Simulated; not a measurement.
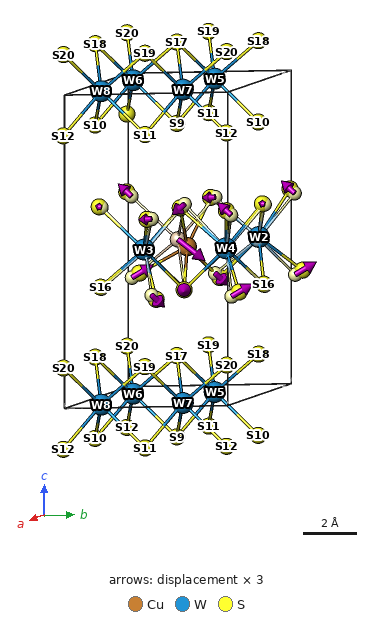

This is a relaxation of a defect cell of composition CuW$_{7}$S$_{16}$. The starting structure is drawn faded, the final one solid; purple arrows show the displacements, magnified 3 times.

The picture is a ball-and-stick view of the cell of the calculation (origin shifted), seen slightly off an axis.

Case: Cu on a W site (d), charge +0, atoms relaxed at the host's cell.

Theory: DFT PBE+D3(BJ), scalar-relativistic, plane waves, PAW.

The input:
```yaml
crystal:
  lattice:
    - [-6.3081952792, 0.0, 0.0]
    - [3.1540976396, -5.4630573638, 0.0]
    - [0.0, 0.0, 12.1424799523]
  atoms:
    - { symbol: Cu, position: [0.3432524748, 0.1761495551, 0.7517727501], spin: 2.0 }
    - { symbol: W, position: [0.3333333333, 0.6666666667, 0.7500135161] }
    - { symbol: W, position: [0.8333333333, 0.1666666667, 0.7500135161] }
    - { symbol: W, position: [0.8333333333, 0.6666666667, 0.7500135161] }
    - { symbol: W, position: [0.1666666667, 0.3333333333, 0.2499864839] }
    - { symbol: W, position: [0.1666666667, 0.8333333333, 0.2499864839] }
    - { symbol: W, position: [0.6666666667, 0.3333333333, 0.2499864839] }
    - { symbol: W, position: [0.6666666667, 0.8333333333, 0.2499864839] }
    - { symbol: S, position: [0.3333333333, 0.1666666667, 0.1203027779] }
    - { symbol: S, position: [0.3333333333, 0.6666666667, 0.1203027779] }
    - { symbol: S, position: [0.8333333333, 0.1666666667, 0.1203027779] }
    - { symbol: S, position: [0.8333333333, 0.6666666667, 0.1203027779] }
    - { symbol: S, position: [0.1645015561, 0.335036012, 0.62921106] }
    - { symbol: S, position: [0.1789555549, 0.8306501319, 0.6217528514] }
    - { symbol: S, position: [0.6635644207, 0.3408370191, 0.615450422] }
    - { symbol: S, position: [0.6666666667, 0.8333333333, 0.6203295902] }
    - { symbol: S, position: [0.3333333333, 0.1666666667, 0.3796704098] }
    - { symbol: S, position: [0.3333333333, 0.6666666667, 0.3796704098] }
    - { symbol: S, position: [0.8333333333, 0.1666666667, 0.3796704098] }
    - { symbol: S, position: [0.8333333333, 0.6666666667, 0.3796704098] }
    - { symbol: S, position: [0.182625596, 0.3417421727, 0.8737312946] }
    - { symbol: S, position: [0.1665119715, 0.822013932, 0.8805217317] }
    - { symbol: S, position: [0.6632843373, 0.3415504338, 0.884756014] }
    - { symbol: S, position: [0.6666666667, 0.8333333333, 0.8796972221] }
  host:
    lattice:
      - [3.1540976396, 0.0, 0.0]
      - [-1.5770488198, 2.7315286819, 0.0]
      - [0.0, 0.0, 12.1424799523]
    atoms:
      - { symbol: W, position: [0.3333333333, 0.6666666667, 0.7500135161] }
      - { symbol: W, position: [0.6666666667, 0.3333333333, 0.2499864839] }
      - { symbol: S, position: [0.3333333333, 0.6666666667, 0.1203027779] }
      - { symbol: S, position: [0.6666666667, 0.3333333333, 0.6203295902] }
      - { symbol: S, position: [0.3333333333, 0.6666666667, 0.3796704098] }
      - { symbol: S, position: [0.6666666667, 0.3333333333, 0.8796972221] }
basis:
  ecutwfc: 420
  xc_grid: 2
kpoints:
  mp_grid: { grid: [3, 3, 2], shift: [0.0, 0.0, 0.5] }
hamiltonian:
  xc: pbe
  dispersion: d3bj
scf:
  occupations: { method: gaussian, width: 0.01 }
output:
  forces: true
  stress: false
  eigenvalues: true
  populations: true
  charged_corrections:
    defect_position: [0.33333333, 0.16666667, 0.75001352]
    epsilon: [[14.173, 0.0, 0.0], [0.0, 14.173, 0.0], [0.0, 0.0, 6.6586]]
  write_density: true
  write_potential: true
  elf: true
  volumetric_format: npy
magnetization:
  spin_polarized: true
relax:
  adjacent_minimum: "off"
  f_tol: 0.025
  max_steps: 45
```

Command:
```bash
dft run input.yaml --threads 4 --pin off --max-ram 10240MiB --backend cpu --events-out ev --progress --plain --runs-dir out
```

Atoms of which element are displaced furthest, and by how much?

Answer. Copper: up to 0.46 Å, against 0.33 Å for sulfur.

Describe the change and its energy.

Answer. The energy falls by 0.524 eV per cell of the calculation in 12 accepted moves (14 points after the start). The largest force component goes from 1.3 to 0.012 eV/Å. The line search rejected the trial steps at points 3, 6 of the run, counted from 0. The atom that moves furthest is Cu1 (0.46 Å along [1 3 −1]). By element the largest moves are Cu 0.46 Å, S 0.33 Å, W 0.08 Å. The cell doesn't change. Among the contacts that change: Cu1–S22 2.487 → 3.198 Å, S13–S15 3.183 → 2.772 Å, Cu1–W2 3.126 → 2.832 Å, Cu1–W4 3.093 → 2.832 Å. Bond angles that change, for instance: S15–Cu1–S21 134.9° → 154.1°, S13–Cu1–S23 136.0° → 154.1°, S14–Cu1–S21 136.4° → 119.9°. The program noted that the starting moments weren't kept. The run took 4 min on 4 threads of AMD EPYC 9R45 96-Core Processor (Zen 5), on a shared host, peak memory 1.9 GiB.

Limits of the set-up: the periodic images lie only 6.3 Å apart, so the values are limited by the cell's size.
